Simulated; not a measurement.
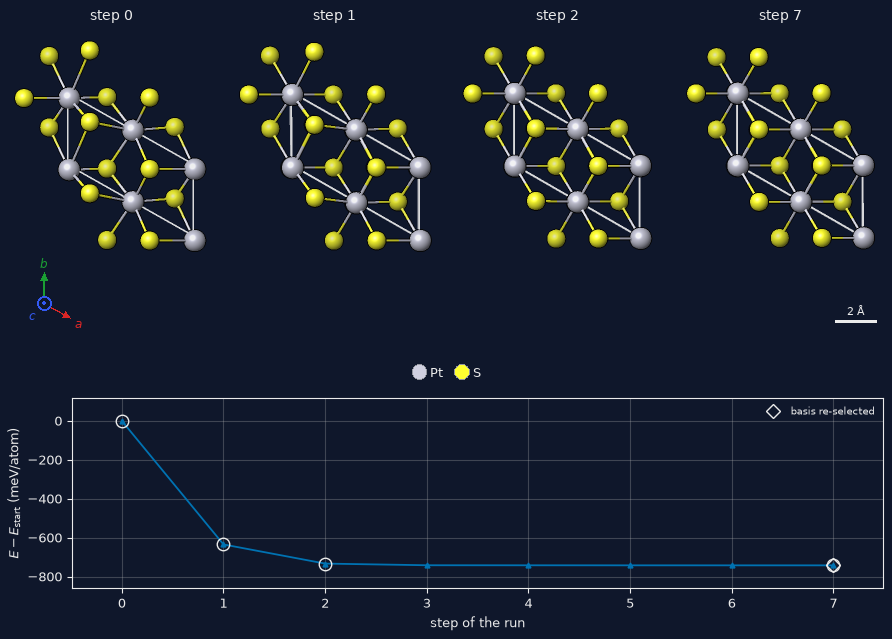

Frames of a relaxation of solid PtS2 (built on the database structure type), marked on the history of the run. Style: ball-and-stick. Shown: the cell of the calculation, along the c axis.

Case: shaken.

Method: DFT, PBEsol, plane waves, PAW. Set-up: plane-wave cutoff 420 eV; k-point mesh 6 × 6 × 4; occupations fermi dirac; smearing width 0.05 eV; no spin polarisation; cell and atoms relaxed; force threshold 0.01 eV/Å; at most 120 steps.

Q: Describe the path.

A: After 6 accepted moves (7 points after the start) the energy has fallen by 742 meV per atom. The largest force component goes from 8.3 to 0.0012 eV/Å. Pressure: 23.06 GPa at the start and −0.01 GPa at the end. The SCF was repeated once at an unchanged geometry on a basis and grid sized afresh for the cell, which shifted the energy by less than 0.05 meV per atom at most. An S atom moves most relative to the cell: 0.41 Å roughly along −b. Largest moves by element: S 0.41 Å, Pt 0.27 Å. Cell: a 7.109 → 7.141 Å (+0.5 %), b 3.525 → 3.570 Å (+1.3 %), c 4.832 → 4.791 Å (−0.8 %), α 90.2° → 90.0°, β 90.6° → 89.9°, γ 119.5° → 120.0°. Volume +0.4 %. Some distances before and after: Pt–S 2.934 → 2.384 Å, Pt–S 1.947 → 2.384 Å, S–S 2.748 → 3.159 Å, Pt–S 2.069 → 2.384 Å. Bond angles that change, for instance: S–Pt–S 154.3° → 180.0°, S–Pt–S 163.2° → 180.0°, S–Pt–S 163.8° → 180.0°. The space group (tolerance 0.01 Å) goes from P1 (No. 1) to P-3m1 (No. 164). The run took 2.7 min on 2 threads of Intel(R) Xeon(R) Processor @ 2.50GHz (Skylake/Cascade Lake), on a shared host, peak memory 0.53 GiB. Energy changes below include the shifts from bases selected anew. From step 0 to 1: an S atom moves most (0.19 Å), volume +5.1 %, energy −635 meV per atom. From step 1 to 2: an S atom moves most (0.20 Å), volume −1.8 %, energy −98.3 meV per atom. From step 2 to 7: an S atom moves most (0.05 Å), volume −2.7 %, energy −9.0 meV per atom.
